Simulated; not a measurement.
# MoPt (P-6m2): reference runs, part 2 of 2

The steps go on from the part before.

## Step 3: Single point, PBE (atoms moved at random, drawn with an rms of 0.05 Å)

Contents of input.yaml:

```yaml
crystal:
  lattice:
    - [2.8214747274, 0.0, 0.0]
    - [-1.4107373637, 2.44346879, 0.0]
    - [0.0, 0.0, 4.527088]
  atoms:
    - { symbol: Pt, position: [0.340468, 0.670303, 0.503502] }
    - { symbol: Mo, position: [0.677421, 0.331004, 0.01314] }
hamiltonian:
  xc: pbe
  pseudopotentials: { kind: paw }
kpoints:
  mp_grid: { grid: [11, 11, 6] }
scf:
  occupations: { method: fermi_dirac, width: 0.05 }
output:
  forces: true
  stress: true
  eigenvalues: true
  write_density: true
  write_potential: true
  elf: true
  volumetric_format: npy
```

Potentials or basis: built-in PAW.

Launch:

```bash
dft run input.yaml --threads 2 --pin off --max-ram 5120MiB --backend cpu --events-out ev --progress --plain --runs-dir out
```

Standard output:

```text
Warning: RAYON_NUM_THREADS=2 ignored (pool sized by the plan → 2); use --threads N
Engine: dft, x86_64-unknown-linux-gnu
Pseudopotentials: kind: paw
Pseudopotential: Pt, paw, valence charge 18, recommended cutoff 420 eV (normal), Pt.paw
Pseudopotential: Mo, paw, valence charge 14, recommended cutoff 420 eV (normal), Mo.paw
Functional definition: PBE
  parameter kappa = 0.804
  parameter beta = 0.06672455060314922
  exchange = pbe_x(kappa = kappa, mu = beta*pi^2/3)
  correlation = pbe_c(beta = beta)
Crystal: 2 atoms, lattice volume = 31.211 Å³
Basis set: ecut = 420 eV, 615 PW (Γ), exchange–correlation on 40×40×64 points (8 copies of the dense FFT grid, shifted against one another)
Bands: 20, of which v1, the nominal top of the filled ones, is band 16 counted from 1 (15 counted from 0)
Symmetry: 1 space group operations
Space group: P1 (ITA 1), of the structure as read, at distance tolerance 3.1e-5 Å
k-points: 364 of 726 (time reversal used)
Non-local potential: Pt, projectors of the file, l = 0: 3, l = 1: 2, l = 2: 2, l = 3: 1
Non-local potential: Mo, projectors of the file, l = 0: 3, l = 1: 2, l = 2: 2, l = 3: 1
PAW form: soft (Blöchl's): semilocal exchange-correlation on the pseudo side does not see the compensation charge
PAW one-centre angular grid: Pt, 590 points (default); XC on 64 Gauss nodes
PAW one-centre angular grid: Mo, 590 points (default); XC on 64 Gauss nodes
Initial density: superposition of atomic densities (neutral atoms: chi_scale 0, normalization atom), corrected by the library's trained network
Initial wavefunctions: pseudopotential atomic-orbital guess
Functional: x = pbe(κ = 0.804, μ = 0.2195149727645171), c = pbe(β = 0.06672455060314922)
SCF iter   1: F=—  HF=-17479.362555 eV  |F-HF|=—  |Δ(HF+E_count)|=         —  Δρ=9.64e-3  dr2=1.84e-2  ethr=1.77e-3  ⟨swp⟩=4.9  Hψ=29190  notcnv=0
[... 14 lines left out ...]
Entropy (-TS):   -0.010818 eV (-5.409 meV/atom)
Fermi energy:    21.975000 eV
--- Per-component energies (eV) ---
  E_band       = -204.180594
  E_kinetic    = 1077.694109
  E_local      = -2366.421556  (includes V_loc(G=0)·N_el)
  E_nonlocal   = 341.052889
  E_hartree    = 853.825555
  E_xc         = -445.555541
  E_vxc        = -532.244576  (∫ρ·V_xc dr)
  E_paw        = -12654.730196  (= ΣΔE_a)
  E_vpaw       = -431.913616  (= ΣTr[D̂ρ^β])
  E_aug_tail   = 0.000243  (compensation charges beyond the density's cutoff)
  E_ewald      = -4285.218747
  E_smearing   = -0.010818  (= −TS)
  E_closure    = 0.000000  (closes the sum)
  Σ components = -17479.364062   (vs F -17479.364062, Δ=0.00e0)
--- Forces (eV/Å), atoms counted from 1 ---
  atom   1  Pt     0.09262910    -0.07202784     0.43301563
  atom   2  Mo    -0.09262929     0.07202801    -0.43308930
  max |Σ_I F_I| component: 7.37e-5 eV/Å
--- Stress (GPa, compression-positive) ---
       -2.283407       0.253678       0.103282
        0.253678      -1.882456      -0.081798
        0.103282      -0.081798      -0.572451
  P = ⅓ Tr σ = -1.5794 GPa (-15.794 kbar)
--- Band table (eV; the first three rows and the last of 364) ---
  k-point 0: bands = ["-76.9906", "-39.1988", "-31.3382", "-30.9906", "-30.9851", "-13.3681", "-12.6607", "-12.6584", "12.7547", "15.6376", "18.2209", "18.2212", "19.5158", "19.5609", "19.6304", "21.2730", "21.2857", "22.2787", "24.0149", "24.1010"]
  k-point 1: bands = ["-76.9906", "-39.1994", "-31.3361", "-30.9906", "-30.9850", "-13.3760", "-12.6608", "-12.6585", "12.9967", "15.7457", "18.1772", "18.1791", "19.2896", "19.5138", "19.5538", "21.4352", "21.4476", "21.4757", "24.0387", "24.0983"]
  k-point 2: bands = ["-76.9906", "-39.2007", "-31.3321", "-30.9906", "-30.9850", "-13.3920", "-12.6612", "-12.6587", "13.5695", "16.0660", "18.1058", "18.1143", "18.5277", "19.3872", "19.3897", "20.3068", "21.7983", "21.8382", "24.0306", "24.0327"]
  k-point 363: bands = ["-76.9746", "-39.0555", "-31.2997", "-31.2556", "-31.0693", "-13.5736", "-13.2369", "-12.9267", "15.5300", "16.2683", "17.1596", "18.1387", "18.6727", "19.7444", "20.7748", "21.7584", "23.3798", "23.7225", "25.5659", "28.2338"]
```

rho_z.tsv:

```text
# z_ang	rho[e/angstrom^3]
# format = dft-planar-average/11
# lattice	2.821474727	0.000000000	0.000000000
# lattice	-1.410737364	2.443468790	0.000000000
# lattice	0.000000000	0.000000000	4.527088000
# sites	2
# site	78	0.015000370	1.637864460	2.279397862
# site	42	1.444366521	0.808797943	0.059485936
0.000000	1.636649e0
0.141472	1.627015e0
0.282943	1.491795e0
0.424415	1.241121e0
0.565886	9.288200e-1
0.707357	6.416630e-1
[... 24 lines left out ...]
4.244145	1.285275e0
4.385617	1.520688e0
```

v_z.tsv:

```text
# z_ang	v_es[eV]	v_tot[eV]
# format = dft-planar-average/11
# xc	pbe
# density_cutoff_ev	1680
# datasets	Pt=:simpson_from_first_knot:soft	Mo=:simpson_from_first_knot:soft
# lattice	2.821474727	0.000000000	0.000000000
# lattice	-1.410737364	2.443468790	0.000000000
# lattice	0.000000000	0.000000000	4.527088000
# sites	2
# site	78	0.015000370	1.637864460	2.279397862
# site	42	1.444366521	0.808797943	0.059485936
0.000000	-1.855937e0	-1.760301e1
0.141472	-1.725403e0	-1.744421e1
0.282943	4.630534e-2	-1.527958e1
0.424415	3.222770e0	-1.135984e1
0.565886	7.360754e0	-6.220311e0
0.707357	1.182472e1	-6.819275e-1
[... 24 lines left out ...]
4.244145	2.665693e0	-1.204167e1
4.385617	-3.241244e-1	-1.573305e1
```

Run time: 23 s. Hardware: 2 threads of AMD EPYC (Zen 3), shared host; peak memory 0.53 GiB.

What came out:

* Free energy: -17479.3641 eV
* Pressure: -1.6 GPa
* Largest force: 0.449 eV/Å
* Band gap on the k mesh: none (metal or under the smearing width)

Forces on the atoms (eV/Å):
```
Pt   0.093 -0.072  0.433
Mo  -0.093  0.072 -0.433
```

Stress tensor (GPa, compression positive):
```
-2.28  0.25  0.10
 0.25 -1.88 -0.08
 0.10 -0.08 -0.57
```

The maps below are laid out on the conventional cell.

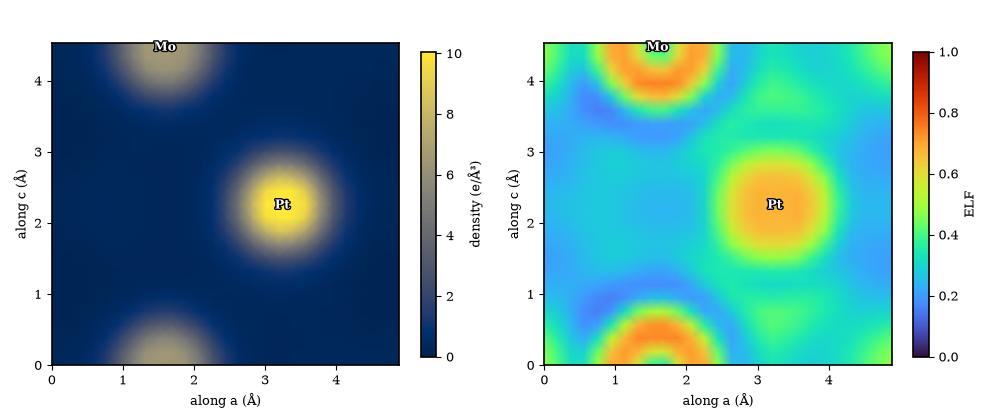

Density (left) and ELF (right) in the ac plane at y = 0.004 (fractional), which holds Pt and Mo. Only atoms in the plane are labelled; the density scale stops at 10.06 e/Å³. Both are smooth PAW fields of the valence electrons: close to the nuclei they are not physical.

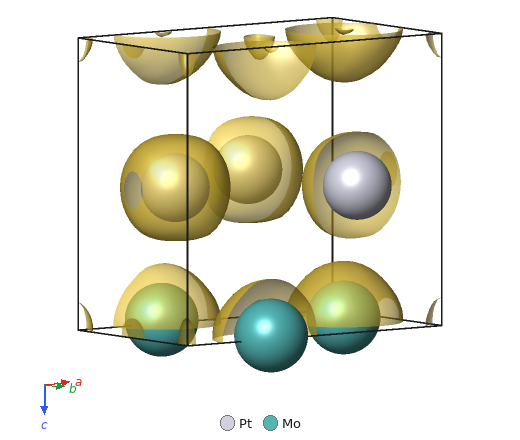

Surface of ELF = 0.42, just under the lower of the main maxima, in one cell; it is cut at the cell's faces.

ELF peaks at 0.48 between the atoms, 1.6 Å from Mo.

The run has no spin-orbit coupling, so splittings on Pt are missing.

## Step 4: Single point, PBE, 14.67 Å³/atom (volume scaled by 0.94)

Contents of input.yaml:

```yaml
crystal:
  lattice:
    - [2.7638774491, 0.0, 0.0]
    - [-1.3819387245, 2.3935880838, 0.0]
    - [0.0, 0.0, 4.4346725177]
  atoms:
    - { symbol: Pt, position: [0.3333333333, 0.6666666667, 0.5] }
    - { symbol: Mo, position: [0.6666666667, 0.3333333333, 0.0] }
hamiltonian:
  xc: pbe
  pseudopotentials: { kind: paw }
kpoints:
  mp_grid: { grid: [11, 11, 6] }
scf:
  occupations: { method: fermi_dirac, width: 0.05 }
output:
  forces: true
  stress: true
  eigenvalues: true
```

Launch:

```bash
dft run input.yaml --threads 2 --pin off --max-ram 5120MiB --backend cpu --events-out ev --progress --plain --runs-dir out
```

Run time: 3.1 s. Hardware: 2 threads of AMD EPYC (Zen 3), shared host; peak memory 0.35 GiB.

Results (log left out):

```
Free energy            : -17479.2950 eV
Pressure               : 16.6 GPa
Band gap on the k mesh : none (metal or under the smearing width)
```

## Step 5: Single point, PBE, 14.98 Å³/atom (volume scaled by 0.96)

input.yaml, as its differences from that of step 4:

```diff
@@ -2,5 +2,5 @@
   lattice:
-    - [2.7638774491, 0.0, 0.0]
-    - [-1.3819387245, 2.3935880838, 0.0]
-    - [0.0, 0.0, 4.4346725177]
+    - [2.7833420161, 0.0, 0.0]
+    - [-1.391671008, 2.4104448933, 0.0]
+    - [0.0, 0.0, 4.4659036349]
   atoms:
```

Launch:

```bash
dft run input.yaml --threads 2 --pin off --max-ram 5120MiB --backend cpu --events-out ev --progress --plain --runs-dir out
```

It took 3.4 s on 2 threads of AMD EPYC (Zen 3), shared host; peak memory 0.36 GiB.

It converged, with:

```
Free energy            : -17479.3460 eV
Pressure               : 9.7 GPa
Band gap on the k mesh : none (metal or under the smearing width)
```

## Step 6: Single point, PBE, 15.29 Å³/atom (volume scaled by 0.98)

input.yaml, as its differences from that of step 5:

```diff
@@ -2,5 +2,5 @@
   lattice:
-    - [2.7833420161, 0.0, 0.0]
-    - [-1.391671008, 2.4104448933, 0.0]
-    - [0.0, 0.0, 4.4659036349]
+    - [2.8025380848, 0.0, 0.0]
+    - [-1.4012690424, 2.4270691765, 0.0]
+    - [0.0, 0.0, 4.4967039436]
   atoms:
```

Potentials or basis: built-in PAW.

Launch:

```bash
dft run input.yaml --threads 2 --pin off --max-ram 5120MiB --backend cpu --events-out ev --progress --plain --runs-dir out
```

Wall time 3.4 s (2 threads of AMD EPYC (Zen 3), shared host); peak memory 0.36 GiB.

Results (log left out):

* Free energy: -17479.3717 eV
* Pressure: 3.6 GPa
* Band gap on the k mesh: none (metal or under the smearing width)

## Step 7: Single point, PBE, 15.61 Å³/atom

input.yaml, as its differences from that of step 6:

```diff
@@ -2,5 +2,5 @@
   lattice:
-    - [2.8025380848, 0.0, 0.0]
-    - [-1.4012690424, 2.4270691765, 0.0]
-    - [0.0, 0.0, 4.4967039436]
+    - [2.8214747274, 0.0, 0.0]
+    - [-1.4107373637, 2.44346879, 0.0]
+    - [0.0, 0.0, 4.527088]
   atoms:
@@ -19 +19,5 @@
   eigenvalues: true
+  write_density: true
+  write_potential: true
+  elf: true
+  volumetric_format: npy
```

Launch:

```bash
dft run input.yaml --threads 2 --pin off --max-ram 5120MiB --backend cpu --events-out ev --progress --plain --runs-dir out
```

Wall time 4.7 s (2 threads of AMD EPYC (Zen 3), shared host); peak memory 0.37 GiB.

It converged, with:

* Free energy: -17479.3749 eV
* Pressure: -1.9 GPa
* Band gap on the k mesh: none (metal or under the smearing width)

## Step 8: Single point, PBE, 15.92 Å³/atom (volume scaled by 1.02)

input.yaml, as its differences from that of step 7:

```diff
@@ -2,5 +2,5 @@
   lattice:
-    - [2.8214747274, 0.0, 0.0]
-    - [-1.4107373637, 2.44346879, 0.0]
-    - [0.0, 0.0, 4.527088]
+    - [2.8401605351, 0.0, 0.0]
+    - [-1.4200802675, 2.4596511741, 0.0]
+    - [0.0, 0.0, 4.557069589]
   atoms:
```

Launch:

```bash
dft run input.yaml --threads 2 --pin off --max-ram 5120MiB --backend cpu --events-out ev --progress --plain --runs-dir out
```

Wall time 4.9 s (2 threads of AMD EPYC (Zen 3), shared host); peak memory 0.38 GiB.

It converged, with:

```yaml
Free_energy: -17479.3580 eV
Pressure: -6.7 GPa
Band_gap_on_the_k_mesh: none (metal or under the smearing width)
```

## Step 9: Single point, PBE, 16.23 Å³/atom (volume scaled by 1.04)

input.yaml, as its differences from that of step 8:

```diff
@@ -2,5 +2,5 @@
   lattice:
-    - [2.8401605351, 0.0, 0.0]
-    - [-1.4200802675, 2.4596511741, 0.0]
-    - [0.0, 0.0, 4.557069589]
+    - [2.8586036527, 0.0, 0.0]
+    - [-1.4293018264, 2.4756233825, 0.0]
+    - [0.0, 0.0, 4.5866617791]
   atoms:
@@ -19,5 +19 @@
   eigenvalues: true
-  write_density: true
-  write_potential: true
-  elf: true
-  volumetric_format: npy
```

Potentials or basis: built-in PAW.

Launch:

```bash
dft run input.yaml --threads 2 --pin off --max-ram 5120MiB --backend cpu --events-out ev --progress --plain --runs-dir out
```

Wall time 3.6 s (2 threads of AMD EPYC (Zen 3), shared host); peak memory 0.36 GiB.

It converged, with:

```yaml
Free_energy: -17479.3233 eV
Pressure: -11.0 GPa
Band_gap_on_the_k_mesh: none (metal or under the smearing width)
```

## Step 10: Single point, PBE, 16.54 Å³/atom (volume scaled by 1.06)

input.yaml, as its differences from that of step 9:

```diff
@@ -2,5 +2,5 @@
   lattice:
-    - [2.8586036527, 0.0, 0.0]
-    - [-1.4293018264, 2.4756233825, 0.0]
-    - [0.0, 0.0, 4.5866617791]
+    - [2.8768118102, 0.0, 0.0]
+    - [-1.4384059051, 2.4913921095, 0.0]
+    - [0.0, 0.0, 4.615876973]
   atoms:
```

Launch:

```bash
dft run input.yaml --threads 2 --pin off --max-ram 5120MiB --backend cpu --events-out ev --progress --plain --runs-dir out
```

Wall time 3.6 s (2 threads of AMD EPYC (Zen 3), shared host); peak memory 0.36 GiB.

It converged, with:

```
Free energy            : -17479.2729 eV
Pressure               : -14.8 GPa
Band gap on the k mesh : none (metal or under the smearing width)
```

## Step 11: Equation of state, PBE

Potentials or basis: built-in PAW.

No new run: the results of the series are fitted here.

Results:

* Equilibrium volume: 15.49 Å³/atom
* Bulk modulus at fixed shape and positions: 266 GPa
* Pressure derivative of the bulk modulus: 4.8

Energy against volume, from the lowest point:
```csv
volume (Å³/atom),energy (meV/atom)
14.669,39.95
14.981,14.44
15.293,1.59
15.605,0.00
15.917,8.43
16.230,25.76
16.542,50.99
```

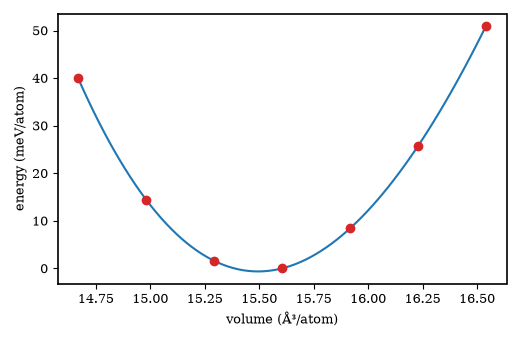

The points and the Birch-Murnaghan fit.

Caveat: the cell was scaled at fixed shape and fractional positions, which overstates the stiffness of a crystal with free parameters, most of all of layers and chains.

## Step 12: Overview

```tsv
task	cell	gap on the mesh (eV)	pressure (GPa)
single point	as given	none	-1.9
single point	atoms moved at random, drawn with an rms of 0.05 Å	none	-1.6
equation of state	as given	-	-
```

Alike in all rows: level PBE; potentials or basis built-in PAW; no spin polarisation; k mesh 11 × 11 × 6; cutoff (eV) 420; smearing fermi-dirac 0.05 eV.

Caveats: the cell was scaled at fixed shape and fractional positions, which overstates the stiffness of a crystal with free parameters, most of all of layers and chains (some runs).

Total energies depend on the potentials used, so only differences within one code and one set of settings carry meaning.
